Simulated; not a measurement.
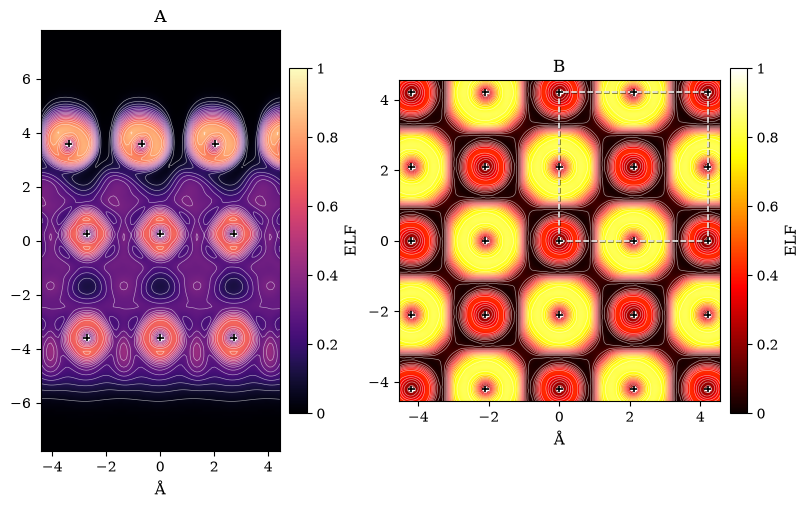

The electron localisation function of 2 systems, each on a plane through atoms (crosses mark nuclei in the plane).

Method: DFT r2SCAN, scalar-relativistic, plane waves, PAW.

System 1: MgO, the (001) plane of the conventional cell. Space group Fm-3m.

```cif
data_structure
_symmetry_space_group_name_H-M 'P 1'
_symmetry_Int_Tables_number 1
_cell_length_a 4.2042
_cell_length_b 4.2042
_cell_length_c 4.2042
_cell_angle_alpha 90.000
_cell_angle_beta 90.000
_cell_angle_gamma 90.000
_cell_volume 74.31
loop_
_atom_site_label
_atom_site_type_symbol
_atom_site_fract_x
_atom_site_fract_y
_atom_site_fract_z
_atom_site_occupancy
Mg1 Mg 0.00000 0.00000 0.00000 1
Mg2 Mg 0.50000 0.50000 0.00000 1
Mg3 Mg 0.50000 0.00000 0.50000 1
Mg4 Mg 0.00000 0.50000 0.50000 1
O1 O 0.50000 0.00000 0.00000 1
O2 O 0.00000 0.50000 0.00000 1
O3 O 0.00000 0.00000 0.50000 1
O4 O 0.50000 0.50000 0.50000 1
```

System 2: Ir4F (slab), the (010) plane of the calculation cell, a cut from vacuum to vacuum. Relaxed with some atoms or directions held in place (force components of up to 1.1 eV/Å remain); computed without spin polarisation.

```
CELL_PARAMETERS angstrom
2.71828 0.00000 0.00000
0.00000 2.71828 0.00000
0.00000 0.00000 24.76634
ATOMIC_POSITIONS crystal
Ir 0.50000 0.50000 0.34321
Ir 0.00000 0.00000 0.42082
Ir 0.50000 0.50000 0.49894
Ir 0.00000 0.00000 0.57258
F 0.25000 0.50000 0.63334
```

Q: Which map belongs to which system?

A: Panel A is system 2, Ir4F: the plane holds Ir and F. Panel B is system 1, MgO: the plane holds Mg and O. Mg–O (2.10 Å): the ELF peaks at about 0.85 in the valence shell of O, 0.6 Å from its nucleus, and is about 0.35 at the midpoint: a largely ionic contact.

Wall-clock times: r2SCAN cell relaxation (2 atoms), 6.5 s on one thread of Intel Xeon 6975P-C (Granite Rapids); r2SCAN relaxation (5 atoms), 2.1 min on 2 threads of Intel Xeon Platinum 8375C (Ice Lake). Launch command of the longer: `dft run input.yaml --threads 2 --pin off --max-ram 5120MiB --backend cpu --events-out ev --progress --plain --runs-dir out`. The times give a sense of scale, and aren't a controlled comparison. The hosts were shared with other jobs. The program was a development build.
